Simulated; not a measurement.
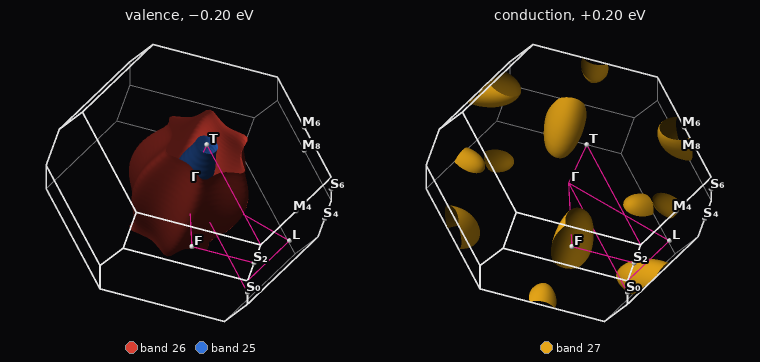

Ca2AsI in space group R-3m: constant-energy surfaces at both band edges (energies from each edge).

Computed with an electronic-structure code, DFT PBE, scalar-relativistic, plane waves, PAW; levels and slopes on a dense k mesh at the converged density. No spin polarisation. The levels come from a k mesh of 18×18×18 points. The geometry was not relaxed.

Masses come from a second pass at points close to the extrema; at the energies drawn a band may no longer be parabolic.

Q: What kind of gap has this crystal, and what size does the calculation give?

A: The gap is indirect, 1.55 eV at this level of theory (semilocal functionals give gaps that are too small, and can reorder valleys that lie close).

Q: Give the valleys and their effective masses.

A: Valence band (extrema up to 0.20 eV from the edge): one maximum at Γ, two bands meeting there, with masses of 0.24 and 2.21 mₑ along x, 0.24 and 2.21 mₑ along y and 1.64 mₑ along z. Band 26 forms the valence edge; band 25 meets it there. The surfaces also take in T, where this band lies 0.16 eV below its edge.
Conduction band (extrema up to 0.20 eV from the edge): three equivalent minima at F, principal masses 0.32, 0.35 and 1.53 mₑ. Band 27 forms the conduction edge.

Where one band's surface lies inside another's, the outer one hides all or part of it.

Spin-orbit coupling, left out here, can change the gap, its kind, the place of the band edges and the masses, since the compound holds I.

The run (self-consistency and the dense mesh) took 2.8 min on 1 thread of Intel(R) Xeon(R) Platinum 8259CL CPU @ 2.50GHz (Skylake/Cascade Lake) (shared host), peak memory 1.3 GiB.
